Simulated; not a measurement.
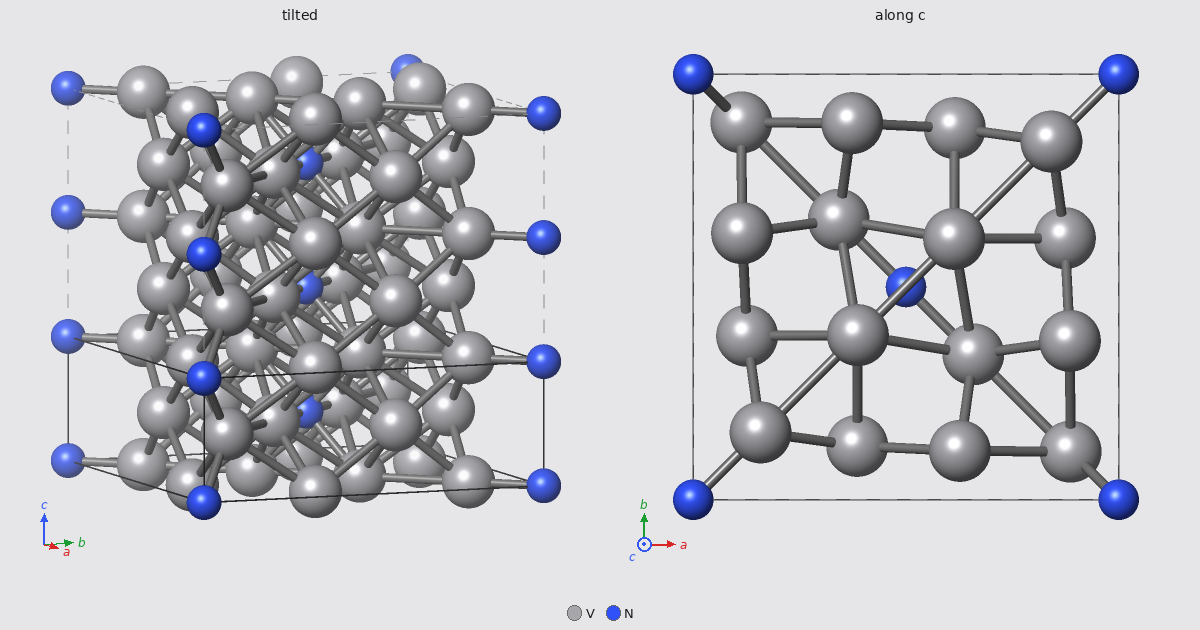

The figure gives a ball-and-stick picture of the atoms, viewed slightly off an axis and along the c axis. A 1×1×3 array of cells is drawn; the conventional unit cell has the solid edges.

The formula is V8N. It is primitive tetragonal, space group P4_2/mnm (No. 136). The cell comprises 2 formula units: 16 V, 2 N. Within bonding distance, the neighbour counts come to V 8 to 12 (mean 9.5) and N 6. Some metal-metal contacts may not be counted.

Origin of the cell: a structure listed in the Materials Project. It was relaxed at fixed volume with DFT r2SCAN, scalar-relativistic, plane waves, PAW.

At this level of theory the run's own cell isn't at rest (compressed, at 15 GPa), so its distances can differ from those at equilibrium, the more so the softer the solid.

The r2SCAN fixed-volume relaxation behind this (18 atoms in its input) needed 2.8 min on 4 threads of virtual AMD Turin (Zen 5), with a peak memory of 2.2 GiB. The host was shared with other jobs. The program was a development build.
